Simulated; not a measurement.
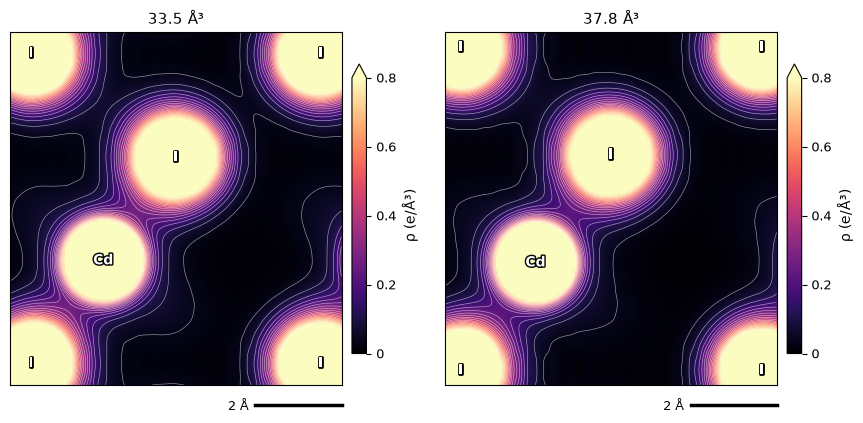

CdI2. The valence charge density (pseudo) of cells scaled evenly to different volumes (given per atom above each panel), on the (110) plane of each (indices in the axes of the cell below), at one length scale and on one colour scale.

Method: Kohn-Sham DFT of a periodic cell, LDA, built-in PAW.

Core electrons are frozen (PAW), and the valence fields are smoothed inside the atomic spheres.

The largest cell:

```cif
data_structure
_symmetry_space_group_name_H-M 'P 1'
_symmetry_Int_Tables_number 1
_cell_length_a 4.3272
_cell_length_b 4.3272
_cell_length_c 6.9935
_cell_angle_alpha 90.000
_cell_angle_beta 90.000
_cell_angle_gamma 120.000
_cell_volume 113.41
loop_
_atom_site_label
_atom_site_type_symbol
_atom_site_fract_x
_atom_site_fract_y
_atom_site_fract_z
_atom_site_occupancy
I1 I 0.66667 0.33333 0.75080 1
I2 I 0.33333 0.66667 0.24920 1
Cd1 Cd 0.00000 0.00000 0.00000 1
```

| volume (Å³/atom) | Cd–I contact in the plane (Å) | ρ at its midpoint (e/Å³) | pressure (GPa) | gap on the mesh (eV) | 
| --- | --- | --- | --- | --- |
| 33.52 | 2.927 | 0.288 | 0.4 | 2.28 | 
| 36.38 | 3.007 | ? | ? | ? | 
| 37.80 | 3.046 | 0.238 | −3.4 | 2.03 | 

Estimate the missing row, and compare with the calculation.

Answer. Over the known rows ln ρ falls by 1.60 per Å of Cd–I distance (the line through the two), which gives 0.253 e/Å³ at 3.007 Å; the calculation gives 0.253 e/Å³. For the pressure, a straight line in volume between the neighbouring rows gives −2.1 GPa; the calculation gives −2.4. For the gap on the mesh, a straight line in volume between the neighbouring rows gives 2.11 eV; the calculation gives 2.15.

Run times: 3 timed runs behind this (LDA single point; inputs of 3 atoms) needed 4.6 to 4.7 s of wall time each, on 2 threads of Intel Xeon at 2.7 GHz. Launch command: `dft run input.yaml --threads 2 --pin off --max-ram 5632MiB --backend cpu --events-out ev --progress --plain --runs-dir out`. The hosts were shared, so the times are rough. The program was a development build.
